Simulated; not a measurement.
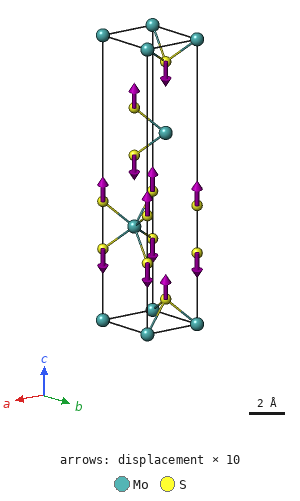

A relaxation of crystalline MoS2 (set up in R3m). The starting structure is drawn; purple arrows show the displacements (the part carried along by the change of the cell is left out), 10 times their true length.

Style: ball-and-stick. Shown: the conventional cell (3 times the calculation's cell), from a free direction. Lengths and directions refer to the drawn axes.

The run lets cell and atoms move.

The calculation used Kohn-Sham DFT of a periodic cell, PBEsol, built-in PAW.

Input
```yaml
crystal:
  lattice:
    - [1.58, 0.9122134253, 6.15]
    - [-1.58, 0.9122134253, 6.15]
    - [0.0, -1.8244268506, 6.15]
  atoms:
    - { symbol: Mo, position: [0.0, 0.0, 0.0] }
    - { symbol: S, position: [0.417, 0.417, 0.417] }
    - { symbol: S, position: [0.25, 0.25, 0.25] }
hamiltonian:
  xc: pbesol
  pseudopotentials: { kind: paw }
kpoints:
  mp_grid: { grid: [10, 10, 10] }
scf:
  occupations: { method: fermi_dirac, width: 0.05 }
output:
  forces: true
  stress: true
  eigenvalues: true
  write_density: true
  write_potential: true
  elf: true
  volumetric_format: npy
relax:
  f_tol: 0.01
  max_steps: 40
  cell: { stress_tol: 0.05, p_target: 10.0 }
```

Run as
```bash
dft run input.yaml --threads 2 --pin off --max-ram 5632MiB --backend cpu --events-out ev --progress --plain --runs-dir out
```

Question: Atoms of which element are displaced furthest, and by how much?

Answer: Sulfur: up to 0.16 Å, against 0.00 Å for molybdenum.

Question: What happened in the run?

Answer: The largest moves relative to the cell, 0.16 Å, are those of S atoms. Mo stays in place. Cell: a = b 3.160 → 3.080 Å (−2.5 %), c 18.450 → 16.737 Å (−9.3 %). Volume −13.8 %. Among the contacts that change: Mo–Mo 3.160 → 3.080 Å, Mo–S 2.390 → 2.367 Å. Bond angles that change, for instance: S–Mo–S 80.4° → 82.5°. The space group stays R3m (No. 160). The energy rises by 0.167 eV per cell of the calculation in 4 accepted moves (5 points after the start). With the target pressure of 10 GPa, the enthalpy E + pV changes by −0.292 eV per cell of the calculation. Largest force component: 0.26 eV/Å at the start, 0.0032 eV/Å at the end. The pressure goes from 0.34 to 9.96 GPa. The SCF was repeated once at an unchanged geometry on a basis and grid sized afresh for the cell, which shifted the energy by 0.6 meV per cell of the calculation at most. Cost: 32 s on 2 threads of Arm Neoverse V2 (shared host), peak memory 0.44 GiB.

Limits of the set-up: without a dispersion correction the spacing of layers or molecules that only dispersion holds together is unreliable.
